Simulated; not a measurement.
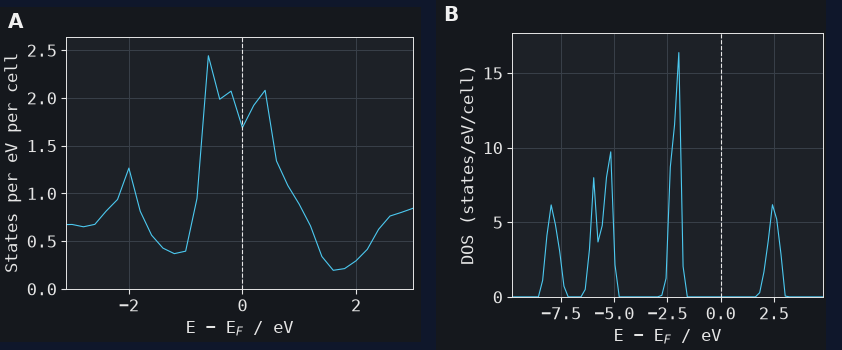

Two computed total densities of states (energies from the Fermi level, put mid-gap where there is a gap).

Q: Match each plot to its system.
1. F, space group C2/c (No. 15), 4 atoms in the cell; r2SCAN, the program
2. Hf, space group Im-3m (No. 229), 1 atom in the cell; LDA, the program

A: A is 2 (Hf: metal, 1 atom in the cell); B is 1 (F: gap 3.6 eV, 4 atoms in the cell).

Timing: of two timed runs behind this, the shorter took 8.1 s of wall time and the longer 1.9 min, on one thread (processor not recorded). The program was a development build.
